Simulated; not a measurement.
Consider CdH.

Input

```
crystal:
  lattice:
    - [1.8613476966, 1.0746495937, 2.2958732197]
    - [-1.8613476966, 1.0746495937, 2.2958732197]
    - [0.0, -2.1492991873, 2.2958732197]
  atoms:
    - { symbol: Cd, position: [0.0, 0.0, 0.0] }
    - { symbol: H, position: [0.5, 0.5, 0.5] }
basis:
  ecutwfc: 420
kpoints:
  mp_grid: { grid: [12, 12, 12] }
hamiltonian:
  xc: pbe
scf:
  occupations: { method: gaussian, width: 0.1 }
output:
  forces: true
  stress: true
  eigenvalues: true
  write_density: true
  write_potential: true
  elf: true
  volumetric_format: npy
relax:
  adjacent_minimum: "off"
  f_tol: 0.025
  max_steps: 70
  cell: { stress_tol: 0.12 }
```

Launched as:

```sh
dft run input.yaml --threads 2 --pin off --max-ram 5120MiB --backend cpu --events-out ev --progress --plain --runs-dir out
```

Below, planes, directions and counts refer to the conventional cell (a = 3.70 Å, b = 3.70 Å, c = 6.99 Å, α = 90.00°, β = 90.00°, γ = 120.00°).

The fields are those of the relaxed geometry.

Space group R-3m; a cell that goes back to a database of computed crystals (as listed there, or changed since), not necessarily the ambient phase; computed without spin polarisation.

Theory: DFT PBE, scalar-relativistic, plane waves, PAW.

Predict the valence pseudo-density and electron localisation function between the atoms.

Answer. Cd–H (2.43 Å): ρ is about 0.25 e/Å³ halfway; the ELF climbs to about 1 towards the hydrogen.

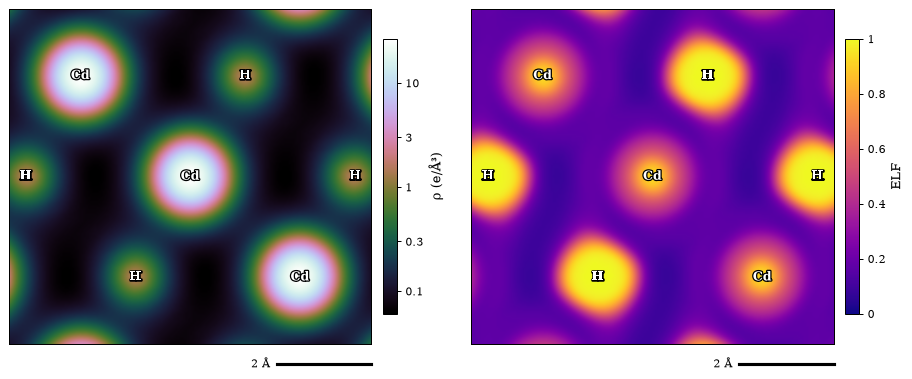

Computed valence pseudo-density and electron localisation function on the (110) plane of the conventional cell, in this order. 

In a PAW calculation such maps are meaningful between the atoms, not at the nuclei.

The PBE cell relaxation behind this (2 atoms in its input) took 6.3 s (wall time) on 2 threads of Arm Neoverse V2, with a peak memory of 0.37 GiB. The host was shared with other jobs. The program was a development build.
